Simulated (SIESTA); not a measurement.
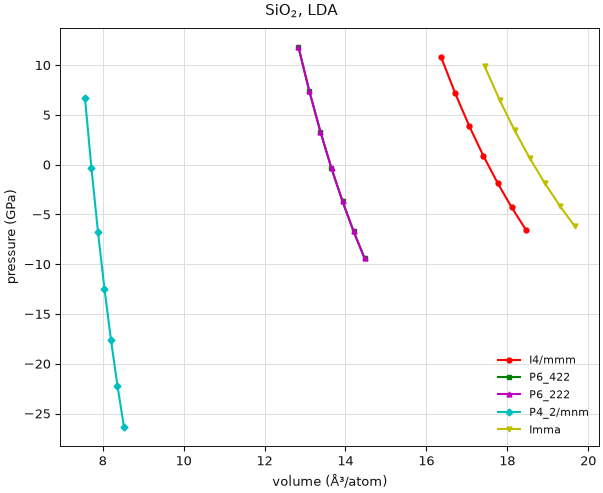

The picture above shows the pressure against volume, with one curve for each structure, for SiO₂.

Calculation (SIESTA 5.4.2): DFT in numerical atomic orbitals with pseudopotentials, no spin polarisation; energies at scaled volumes of the given cell, shape and fractions fixed, counted from the fit's minimum, third-order Birch-Murnaghan fit. Level: LDA.

- occupations: Fermi–Dirac
- smearing width: 0.05 eV
- potentials: PseudoDojo 0.4 standard, converted to PSML, two zetas on semicore shells

Settings that differ: I4/mmm: k mesh 4×4×4; P6_422: k mesh 4×4×4; P6_222: k mesh 4×4×4; P4_2/mnm: k mesh 4×4×8; Imma: k mesh 4×4×4.

For I4/mmm: what does the pressure do across the range?

It falls from 10.79 GPa at volume 16.37 Å³/atom to −6.51 GPa at 18.46 Å³/atom, and changes sign near 17.52 Å³/atom.

For P6_422: how does the pressure vary with volume?

It falls from 11.87 GPa at volume 12.84 Å³/atom to −9.41 GPa at 14.47 Å³/atom, and changes sign near 13.63 Å³/atom.

Keep in mind: mulliken charges mean little with such far-reaching orbitals; the atomic fractions, and in a volume scan the shape, are frozen while scaling, which makes layered, chain and framework solids too stiff.

Time and hardware: 5 timed runs behind this (LDA equation of state; inputs of 6 to 12 atoms) took 8.9 to 35 min of wall time each (median 17 min), on one thread of various Arm Neoverse and Intel Xeon processors. The hosts were shared with other jobs.
